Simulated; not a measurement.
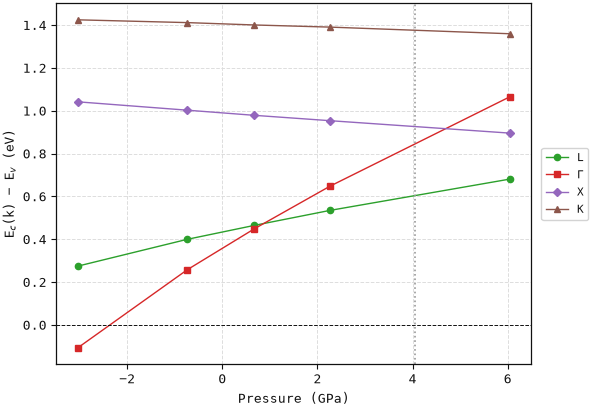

Lowest conduction level at each named k point, counted from the valence-band top at Γ. A negative value at Γ means that the s-like level, then filled, lies under the p-like triplet: the bands are inverted and there is no gap. One run is left out (dotted line).

System: diamond-type Ge, space group Fd-3m (No. 227), 2 atoms in the primitive cell. The cell is scaled uniformly. Method: r2SCAN, all-electron LAPW, no spin polarisation, no spin-orbit coupling, 8×8×8 k mesh.

| pressure | L (eV) | Γ (eV) | X (eV) | K (eV) | volume (Å³/atom) |
| --- | --- | --- | --- | --- | --- |
| −3.0 GPa | 0.27 | −0.11 | 1.04 | 1.42 | 24.00 |
| −0.7 GPa | 0.40 | 0.26 | 1.00 | 1.41 | 23.09 |
| 0.7 GPa | 0.47 | 0.45 | 0.98 | 1.40 | 22.64 |
| 2.3 GPa | 0.53 | 0.65 | 0.95 | 1.39 | 22.19 |
| 6.0 GPa | 0.68 | 1.06 | 0.90 | 1.36 | 21.28 |

**Estimate the values at 4.0 GPa.**

Fits through the other points give 0.61 eV at L (a parabola), 0.86 eV at Γ (a parabola), 0.93 eV at X (a straight line) and 1.38 eV at K (a straight line). The run itself gives 0.61, 0.85, 0.93 and 1.38 eV, within 0.01 eV of the estimates.

Spin-orbit coupling is left out, which matters for Ge. LDA, GGA and most meta-GGA functionals understate gaps. Measured Ge has an indirect gap, with the conduction bottom at L. Measured Ge has a positive gap at its own volume; this functional understates it.

Timing: 6 timed runs behind this (r2SCAN single point; inputs of 2 atoms) took 21 to 25 s of wall time each (median 22 s), on one thread of Intel Xeon at 2.5 GHz (Skylake/Cascade Lake). Launch command: `dft run input.yaml --threads 1 --pin off --max-ram 3072MiB --backend cpu --events-out ev --progress --plain --runs-dir out`. The hosts were shared with other jobs. The program was a development build.
